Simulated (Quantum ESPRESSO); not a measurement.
Single-point calculation, with input and output: CdSe

System: CdSe (F-43m, 2 atoms in the cell).
Method: Kohn-Sham DFT of a periodic cell, PBE, SSSP 1.3 efficiency PBE, no spin polarisation (Quantum ESPRESSO 7.5).

The structure derives from a Materials Project entry. The volume is scaled by 1.06.

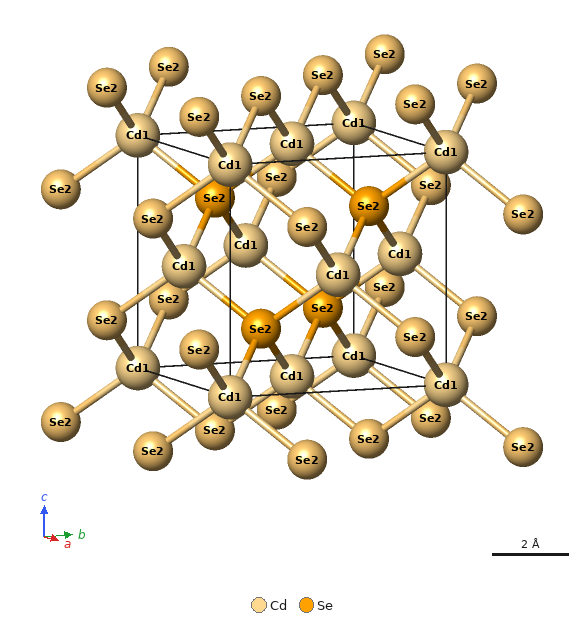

Figure 1. The structure as given in the input (ball-and-stick view of the cell 4 times as large as that of the calculation, set on its symmetry axes, seen slightly off an axis; neighbours outside the cell are drawn fainter; atoms are numbered from 1 in the order of the input).

Input file:
```
&CONTROL
  calculation = 'scf'
  prefix = 'pwscf'
  outdir = './tmp'
  pseudo_dir = './pseudo'
  tprnfor = .true.
  tstress = .true.
  disk_io = 'nowf'
/
&SYSTEM
  ibrav = 0
  nat = 2
  ntyp = 2
  ecutwfc = 60
  ecutrho = 480
  nbnd = 15
  occupations = 'smearing'
  smearing = 'fd'
  degauss = 0.00367493
/
&ELECTRONS
  conv_thr = 4d-10
  electron_maxstep = 120
  mixing_beta = 0.5
/
ATOMIC_SPECIES
Cd   112.4140 Cd.pbe-dn-rrkjus_psl.0.3.1.UPF
Se    78.9710 Se_pbe_v1.uspp.F.UPF
CELL_PARAMETERS angstrom
   0.0000000000    3.1304878824    3.1304878824
   3.1304878824    0.0000000000    3.1304878824
   3.1304878824    3.1304878824    0.0000000000
ATOMIC_POSITIONS crystal
Cd     0.0000000000    0.0000000000    0.0000000000
Se     0.2500000000    0.2500000000    0.2500000000
K_POINTS automatic
8 8 8 0 0 0
```

Hardware: 1 thread of Intel Xeon @ 2.90GHz (Ice Lake), 192 GiB of memory available, shared host.

Launched with:
```bash
OMP_NUM_THREADS=1 pw.x -in pw.in > pw.out
```

Output:
```
This program is part of the open-source Quantum ESPRESSO suite
     for quantum simulation of materials; please cite
         "P. Giannozzi et al., J. Phys.:Condens. Matter 21 395502 (2009);
         "P. Giannozzi et al., J. Phys.:Condens. Matter 29 465901 (2017);
         "P. Giannozzi et al., J. Chem. Phys. 152 154105 (2020);
          URL
     in publications or presentations arising from this work. More details at

     file Cd.pbe-dn-rrkjus_psl.0.3.1.UPF: wavefunction(s)  4D renormalized
     Message from routine setup:
     using ibrav=0 with symmetry is DISCOURAGED, use correct ibrav instead

     Subspace diagonalization in iterative solution of the eigenvalue problem:
     a serial algorithm will be used

     G-vector sticks info
     --------------------
     sticks:   dense  smooth     PW     G-vecs:    dense   smooth      PW
     Sum        2335    1159    349                73601    26133    4279

     Using Slab Decomposition

     bravais-lattice index     =            0
     lattice parameter (alat)  =       8.3662  a.u.
     unit-cell volume          =     414.0594 (a.u.)^3
     number of atoms/cell      =            2
     number of atomic types    =            2
     number of electrons       =        18.00
     number of Kohn-Sham states=           15
     kinetic-energy cutoff     =      60.0000  Ry
     charge density cutoff     =     480.0000  Ry
     scf convergence threshold =      4.0E-10
     mixing beta               =       0.5000
     number of iterations used =            8  plain     mixing
     Exchange-correlation= SLA  PW   PBE  PBE
                           (   1   4   3   4   0   0   0)

     celldm(1)=   8.366155  celldm(2)=   0.000000  celldm(3)=   0.000000
     celldm(4)=   0.000000  celldm(5)=   0.000000  celldm(6)=   0.000000

     crystal axes: (cart. coord. in units of alat)
               a(1) = (   0.000000   0.707107   0.707107 )
               a(2) = (   0.707107   0.000000   0.707107 )
               a(3) = (   0.707107   0.707107   0.000000 )

     reciprocal axes: (cart. coord. in units 2 pi/alat)
               b(1) = ( -0.707107  0.707107  0.707107 )
               b(2) = (  0.707107 -0.707107  0.707107 )
               b(3) = (  0.707107  0.707107 -0.707107 )

     PseudoPot. # 1 for Cd read from file:
     Cd.pbe-dn-rrkjus_psl.0.3.1.UPF
     Pseudo is Ultrasoft + core correction, Zval = 12.0
     Generated using "atomic" code by A. Dal Corso  v.5.0.99 svn rev. 10869
     Using radial grid of 1239 points,  6 beta functions with:
                l(1) =   0
                l(2) =   0
                l(3) =   1
                l(4) =   1
                l(5) =   2
                l(6) =   2
     Q(r) pseudized with 0 coefficients

     PseudoPot. # 2 for Se read from file:
     Se_pbe_v1.uspp.F.UPF
     Pseudo is Ultrasoft + core correction, Zval =  6.0
     Generated by new atomic code, or converted to UPF format
     Using radial grid of  877 points,  6 beta functions with:
                l(1) =   0
                l(2) =   0
                l(3) =   1
                l(4) =   1
                l(5) =   2
                l(6) =   2
     Q(r) pseudized with  8 coefficients,  rinner =    1.300   1.300   1.300
                                                       1.300   1.300

     atomic species   valence    mass     pseudopotential
     Cd               12.00   112.41400     Cd( 1.00)
     Se                6.00    78.97100     Se( 1.00)

     24 Sym. Ops. (no inversion) found

   Cartesian axes

     site n.     atom                  positions (alat units)
         1        Cd     tau(   1) = (   0.0000000   0.0000000   0.0000000  )
         2        Se     tau(   2) = (   0.3535534   0.3535534   0.3535534  )

     number of k points=    29  Fermi-Dirac smearing, width (Ry)=  0.0037
                       cart. coord. in units 2pi/alat
        k(    1) = (   0.0000000   0.0000000   0.0000000), wk =   0.0039062
        k(    2) = (   0.0883883   0.0883883  -0.0883883), wk =   0.0312500
        k(    3) = (   0.1767767   0.1767767  -0.1767767), wk =   0.0312500
        k(    4) = (   0.2651650   0.2651650  -0.2651650), wk =   0.0312500
        k(    5) = (  -0.3535534  -0.3535534   0.3535534), wk =   0.0156250
        k(    6) = (   0.1767767   0.0000000   0.0000000), wk =   0.0234375
        k(    7) = (   0.2651650   0.0883883  -0.0883883), wk =   0.0937500
        k(    8) = (   0.3535534   0.1767767  -0.1767767), wk =   0.0937500
        k(    9) = (  -0.2651650  -0.4419417   0.4419417), wk =   0.0937500
        k(   10) = (  -0.1767767  -0.3535534   0.3535534), wk =   0.0937500
        k(   11) = (  -0.0883883  -0.2651650   0.2651650), wk =   0.0937500
        k(   12) = (   0.0000000  -0.1767767   0.1767767), wk =   0.0468750
        k(   13) = (   0.3535534   0.0000000   0.0000000), wk =   0.0234375
        k(   14) = (   0.4419417   0.0883883  -0.0883883), wk =   0.0937500
        k(   15) = (  -0.1767767  -0.5303301   0.5303301), wk =   0.0937500
        k(   16) = (  -0.0883883  -0.4419417   0.4419417), wk =   0.0937500
        k(   17) = (   0.0000000  -0.3535534   0.3535534), wk =   0.0468750
        k(   18) = (   0.5303301   0.0000000   0.0000000), wk =   0.0234375
        k(   19) = (  -0.0883883  -0.6187184   0.6187184), wk =   0.0937500
        k(   20) = (   0.0000000  -0.5303301   0.5303301), wk =   0.0468750
        k(   21) = (  -0.7071068   0.0000000   0.0000000), wk =   0.0117188
        k(   22) = (   0.3535534   0.1767767   0.0000000), wk =   0.0937500
        k(   23) = (  -0.2651650  -0.4419417   0.6187184), wk =   0.1875000
        k(   24) = (  -0.1767767  -0.3535534   0.5303301), wk =   0.0937500
        k(   25) = (  -0.1767767  -0.5303301   0.7071068), wk =   0.0937500
        k(   26) = (  -0.0883883  -0.4419417   0.6187184), wk =   0.1875000
        k(   27) = (   0.0000000  -0.3535534   0.5303301), wk =   0.0937500
        k(   28) = (  -0.7071068   0.1767767   0.0000000), wk =   0.0468750
        k(   29) = (  -0.7071068   0.3535534   0.0000000), wk =   0.0234375

     Dense  grid:    73601 G-vectors     FFT dimensions: (  60,  60,  60)

     Smooth grid:    26133 G-vectors     FFT dimensions: (  45,  45,  45)

     Initial potential from superposition of free atoms

     starting charge      17.9950, renormalised to      18.0000
     Starting wfcs are   13 randomized atomic wfcs +    2 random wfcs

     Self-consistent Calculation

     iteration #  1     ecut=    60.00 Ry     beta= 0.50
     Davidson diagonalization with overlap
     ethr =  1.00E-02,  avg # of iterations =  5.1

     Threshold (ethr) on eigenvalues was too large:
     Diagonalizing with lowered threshold

     Davidson diagonalization with overlap
     ethr =  3.32E-04,  avg # of iterations =  2.4

     total energy              =    -165.92840412 Ry
     estimated scf accuracy    <       0.06132164 Ry

     iteration #  2     ecut=    60.00 Ry     beta= 0.50
     Davidson diagonalization with overlap
     ethr =  3.41E-04,  avg # of iterations =  2.2

     total energy              =    -165.94042658 Ry
     estimated scf accuracy    <       0.00348713 Ry

     iteration #  3     ecut=    60.00 Ry     beta= 0.50
     Davidson diagonalization with overlap
     ethr =  1.94E-05,  avg # of iterations =  6.9

     total energy              =    -165.94087622 Ry
     estimated scf accuracy    <       0.00063582 Ry

     iteration #  4     ecut=    60.00 Ry     beta= 0.50
     Davidson diagonalization with overlap
     c_bands:  1 eigenvalues not converged
     ethr =  3.53E-06,  avg # of iterations =  4.6

     total energy              =    -165.94095523 Ry
     estimated scf accuracy    <       0.00006803 Ry

     iteration #  5     ecut=    60.00 Ry     beta= 0.50
     Davidson diagonalization with overlap
     ethr =  3.78E-07,  avg # of iterations =  3.3

     total energy              =    -165.94097130 Ry
     estimated scf accuracy    <       0.00000274 Ry

     iteration #  6     ecut=    60.00 Ry     beta= 0.50
     Davidson diagonalization with overlap
     ethr =  1.52E-08,  avg # of iterations =  6.8

     total energy              =    -165.94097722 Ry
     estimated scf accuracy    <       0.00000098 Ry

     iteration #  7     ecut=    60.00 Ry     beta= 0.50
     Davidson diagonalization with overlap
     ethr =  5.45E-09,  avg # of iterations =  2.4

     total energy              =    -165.94097763 Ry
     estimated scf accuracy    <       0.00000007 Ry

     iteration #  8     ecut=    60.00 Ry     beta= 0.50
     Davidson diagonalization with overlap
     ethr =  3.62E-10,  avg # of iterations =  5.9

     total energy              =    -165.94097769 Ry
     estimated scf accuracy    <          2.9E-09 Ry

     iteration #  9     ecut=    60.00 Ry     beta= 0.50
     Davidson diagonalization with overlap
     ethr =  1.60E-11,  avg # of iterations =  6.2

     total energy              =    -165.94097770 Ry
     estimated scf accuracy    <          4.7E-10 Ry

     iteration # 10     ecut=    60.00 Ry     beta= 0.50
     Davidson diagonalization with overlap
     ethr =  2.63E-12,  avg # of iterations =  3.8

     End of self-consistent calculation

          k = 0.0000 0.0000 0.0000 (  3287 PWs)   bands (ev):

    -8.0204  -3.4527  -3.4527  -3.4527  -3.1566  -3.1566   4.1427   4.1427
     4.1427   4.5503  10.0487  10.0487  10.0487  13.5622  15.0747

          k = 0.0884 0.0884-0.0884 (  3248 PWs)   bands (ev):

    -7.9766  -3.4390  -3.4390  -3.4101  -3.1572  -3.1572   2.9838   4.0364
     4.0364   5.5482   9.8139  10.2297  10.2297  14.2928  14.3585

          k = 0.1768 0.1768-0.1768 (  3263 PWs)   bands (ev):

    -7.8696  -3.4090  -3.4090  -3.2717  -3.1546  -3.1546   1.6822   3.7998
     3.7998   6.2507   9.9503  10.5235  10.5235  14.1128  14.1130

          k = 0.2652 0.2652-0.2652 (  3260 PWs)   bands (ev):

    -7.7612  -3.3851  -3.3851  -3.1446  -3.1446  -3.0549   0.6427   3.5851
     3.5851   6.4058  10.5811  10.5811  10.7758  13.7924  14.8981

          k =-0.3536-0.3536 0.3536 (  3274 PWs)   bands (ev):

    -7.7161  -3.3775  -3.3775  -3.1378  -3.1378  -2.9245   0.2146   3.5012
     3.5012   6.3998  10.5488  10.5488  11.2776  13.9276  15.9713

          k = 0.1768 0.0000 0.0000 (  3255 PWs)   bands (ev):

    -7.9620  -3.4256  -3.4256  -3.4137  -3.1652  -3.1499   2.9292   3.8567
     3.8567   5.8792   9.3773  10.4891  10.4891  13.2914  14.7143

          k = 0.2652 0.0884-0.0884 (  3252 PWs)   bands (ev):

    -7.8763  -3.4048  -3.3936  -3.3141  -3.1659  -3.1434   1.9745   3.5817
     3.6099   6.6214   9.1554  10.7441  10.9084  12.8953  15.0019

          k = 0.3536 0.1768-0.1768 (  3262 PWs)   bands (ev):

    -7.7686  -3.3814  -3.3665  -3.1890  -3.1361  -3.0851   0.9534   3.2882
     3.3774   6.9647   9.6546  10.7237  11.0432  13.6042  15.0072

          k =-0.2652-0.4419 0.4419 (  3251 PWs)   bands (ev):

    -7.7026  -3.3686  -3.3576  -3.1582  -3.1359  -2.9148   0.3388   3.0255
     3.3425   7.0005   9.9794  10.9198  11.2470  14.1964  15.3185

          k =-0.1768-0.3536 0.3536 (  3253 PWs)   bands (ev):

    -7.7175  -3.3677  -3.3661  -3.1497  -3.1488  -2.9562   0.4761   2.9475
     3.4909   7.0001  10.1328  10.8012  10.9964  14.5341  14.5918

          k =-0.0884-0.2652 0.2652 (  3249 PWs)   bands (ev):

    -7.8044  -3.3915  -3.3802  -3.1952  -3.1638  -3.1210   1.2634   3.1156
     3.7534   6.8723   9.9066  10.5137  10.6642  13.5680  14.6074

          k = 0.0000-0.1768 0.1768 (  3259 PWs)   bands (ev):

    -7.9117  -3.4236  -3.4085  -3.3432  -3.1647  -3.1484   2.2572   3.5469
     3.9885   6.2715   9.5751  10.3706  10.5928  13.5556  14.2377

          k = 0.3536 0.0000 0.0000 (  3263 PWs)   bands (ev):

    -7.8203  -3.3561  -3.3561  -3.3096  -3.1598  -3.1335   1.7284   3.2606
     3.2606   7.1900   8.3931  11.5785  11.5785  11.9750  15.5752

          k = 0.4419 0.0884-0.0884 (  3255 PWs)   bands (ev):

    -7.7343  -3.3396  -3.3220  -3.2455  -3.1263  -3.0669   1.0855   2.8733
     3.0268   7.5950   8.4082  11.1972  11.9934  13.0272  15.9400

          k =-0.1768-0.5303 0.5303 (  3248 PWs)   bands (ev):

    -7.6691  -3.3390  -3.3096  -3.2035  -3.1293  -2.8950   0.5635   2.4063
     2.9918   7.7080   9.1616  11.1303  11.8881  13.6430  16.2149

          k =-0.0884-0.4419 0.4419 (  3233 PWs)   bands (ev):

    -7.6628  -3.3442  -3.3208  -3.1727  -3.1470  -2.8505   0.4962   2.1510
     3.1705   7.7829   9.6601  11.2065  11.5680  13.4901  14.7247

          k = 0.0000-0.3536 0.3536 (  3250 PWs)   bands (ev):

    -7.7188  -3.3554  -3.3533  -3.1642  -3.1630  -2.9840   0.8440   2.3638
     3.4807   7.6282   9.9863  10.3020  11.1416  13.7023  15.0164

          k = 0.5303 0.0000 0.0000 (  3266 PWs)   bands (ev):

    -7.6784  -3.2809  -3.2801  -3.2801  -3.1172  -2.9993   0.8075   2.7476
     2.7476   7.5990   7.8309  12.1938  12.9482  12.9482  16.0746

          k =-0.0884-0.6187 0.6187 (  3255 PWs)   bands (ev):

    -7.6345  -3.3000  -3.2638  -3.2415  -3.1177  -2.8787   0.5309   2.3801
     2.6750   7.6650   8.1557  12.1798  13.1097  13.5085  16.4194

          k = 0.0000-0.5303 0.5303 (  3238 PWs)   bands (ev):

    -7.6285  -3.3203  -3.2787  -3.2071  -3.1329  -2.8080   0.4985   1.9675
     2.8407   7.8180   9.0980  12.1624  12.4851  12.4942  15.4310

          k =-0.7071 0.0000 0.0000 (  3250 PWs)   bands (ev):

    -7.6199  -3.2893  -3.2465  -3.2465  -3.1104  -2.8727   0.4275   2.5512
     2.5512   7.4233   7.7835  12.8480  13.8332  13.8332  16.3539

          k = 0.3536 0.1768 0.0000 (  3241 PWs)   bands (ev):

    -7.7903  -3.3753  -3.3600  -3.2319  -3.1475  -3.1167   1.3682   2.9382
     3.4815   7.3127   9.0052  10.6489  11.3983  12.9907  15.4218

          k =-0.2652-0.4419 0.6187 (  3246 PWs)   bands (ev):

    -7.7042  -3.3523  -3.3386  -3.1888  -3.1387  -2.9611   0.7185   2.5302
     3.2260   7.6949   9.4813  10.4198  11.7475  13.6112  15.6673

          k =-0.1768-0.3536 0.5303 (  3238 PWs)   bands (ev):

    -7.6685  -3.3477  -3.3291  -3.1702  -3.1430  -2.8567   0.4181   2.4163
     3.0965   7.7488   9.6300  10.7554  11.9143  13.5248  15.5463

          k =-0.1768-0.5303 0.7071 (  3264 PWs)   bands (ev):

    -7.6697  -3.3128  -3.3056  -3.2263  -3.1258  -2.9344   0.7209   2.4685
     2.7837   8.0476   8.3835  11.0373  12.9208  13.1778  16.3500

          k =-0.0884-0.4419 0.6187 (  3248 PWs)   bands (ev):

    -7.6345  -3.3180  -3.2954  -3.1962  -3.1386  -2.8162   0.5244   2.1071
     2.6782   8.2482   9.1469  10.8698  12.4268  13.3131  15.9459

          k = 0.0000-0.3536 0.5303 (  3243 PWs)   bands (ev):

    -7.6489  -3.3294  -3.3097  -3.1806  -3.1485  -2.8344   0.5727   2.0338
     2.8961   8.2637   9.5856  10.3593  12.5025  13.0420  15.0554

          k =-0.7071 0.1768 0.0000 (  3260 PWs)   bands (ev):

    -7.6201  -3.2960  -3.2767  -3.2199  -3.1240  -2.8237   0.4739   2.3761
     2.3993   8.0905   8.2335  12.2164  12.3311  13.9635  16.6312

          k =-0.7071 0.3536 0.0000 (  3248 PWs)   bands (ev):

    -7.6204  -3.3016  -3.2999  -3.1830  -3.1507  -2.7797   0.5269   2.2050
     2.2607   8.7825   9.3547  10.4257  11.7347  14.0776  16.4477

     the Fermi energy is     4.3901 ev

!    total energy              =    -165.94097770 Ry
     estimated scf accuracy    <          3.1E-11 Ry
     smearing contrib. (-TS)   =      -0.00000633 Ry
     internal energy E=F+TS    =    -165.94097136 Ry

     The total energy is F=E-TS. E is the sum of the following terms:
     one-electron contribution =     -54.74015641 Ry
     hartree contribution      =      40.87910114 Ry
     xc contribution           =     -72.56746122 Ry
     ewald contribution        =     -79.51245488 Ry

     convergence has been achieved in  10 iterations

     Forces acting on atoms (cartesian axes, Ry/au):

     atom    1 type  1   force =    -0.00000000    0.00000000   -0.00000000
     atom    2 type  2   force =    -0.00000000    0.00000000    0.00000000

     Total force =     0.000000     Total SCF correction =     0.000000

     Computing stress (Cartesian axis) and pressure

          total   stress  (Ry/bohr**3)                   (kbar)     P=      -13.14
  -0.00008936  -0.00000000   0.00000000          -13.14       -0.00        0.00
  -0.00000000  -0.00008936   0.00000000           -0.00      -13.14        0.00
   0.00000000   0.00000000  -0.00008936            0.00        0.00      -13.14

=------------------------------------------------------------------------------=
   JOB DONE.
=------------------------------------------------------------------------------=
```

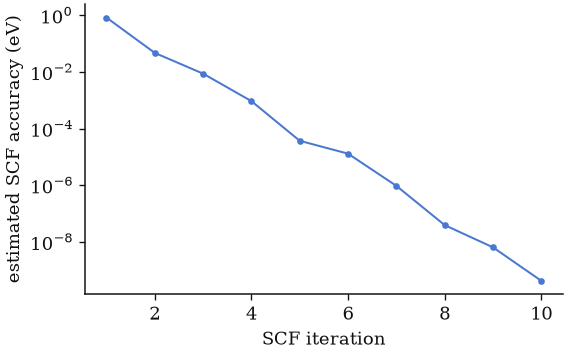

Figure 2. Convergence of the self-consistent field: estimated SCF accuracy against the iteration. The field takes 10 iterations in all.

Results in brief:

```json
{"quantity": "outcome", "value": "converged"}
{"quantity": "space group (tolerance 0.01 Å)", "value": "F-43m (216)"}
{"quantity": "electrons treated", "value": "18"}
{"quantity": "free energy", "value": "−2257.7420 eV"}
{"quantity": "Fermi energy", "value": "4.390 eV"}
{"quantity": "gap on the k-point mesh", "value": "0.41 eV"}
{"quantity": "pressure", "value": "−1.31 GPa"}
{"quantity": "largest force (length of the vector)", "value": "under 0.001 eV/Å"}
{"quantity": "wall time", "value": "58 s"}
{"quantity": "peak memory", "value": "0.33 GiB"}
```
